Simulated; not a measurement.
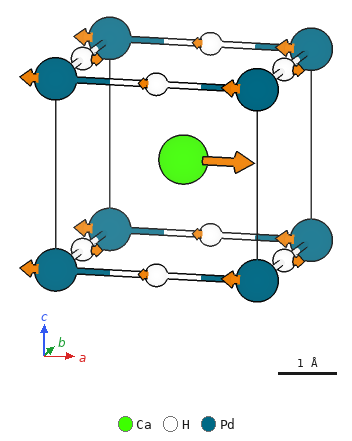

One vibrational mode of crystalline CaH2Pd at the zone centre. The orange arrows give the relative displacements of the atoms. Style: ball-and-stick. Shown: the cell of the calculation, slightly off an axis. Only the shorter bonds are drawn.

Computed with an electronic-structure code, DFT LDA, scalar-relativistic, plane waves, PAW.

The input:
```yaml
crystal:
  lattice:
    - [3.6445471087, 0.0, 0.0]
    - [0.0, 3.6445471087, 0.0]
    - [0.0, 0.0, 3.4064775131]
  atoms:
    - { symbol: Ca, position: [0.5, 0.5, 0.5] }
    - { symbol: H, position: [0.5, 0.0, 0.0] }
    - { symbol: H, position: [0.0, 0.5, 0.0] }
    - { symbol: Pd, position: [0.0, 0.0, 0.0] }
basis:
  ecutwfc: 420
kpoints:
  mp_grid: { grid: [12, 12, 12] }
hamiltonian:
  xc: lda
scf:
  occupations: { method: fermi_dirac, width: 0.15 }
output:
  eigenvalues: true
phonons:
  method: dfpt
  eigenvectors: true
```

Run as
```bash
dft run input.yaml --threads 1 --pin off --max-ram 3072MiB --backend cpu --events-out ev --progress --plain --runs-dir out
```

The frequencies depend somewhat on the k-mesh and the smearing.

**What mode is this, and where does it lie in the spectrum?**

This is the E_u mode (doubly degenerate; one member of the set is drawn) at 4.82 THz, the lowest optical level, infrared-active by symmetry. All motion is along a; the kinetic energy is shared as Ca 73 %, Pd 27 %. The crystal is a metal, so free carriers screen the infrared response.

Time and hardware: the LDA phonon run behind this needed 3.7 min of wall time on one thread of Arm Neoverse V1, with a peak memory of 1.1 GiB. The host was shared, so the time is rough. The program was a development build.
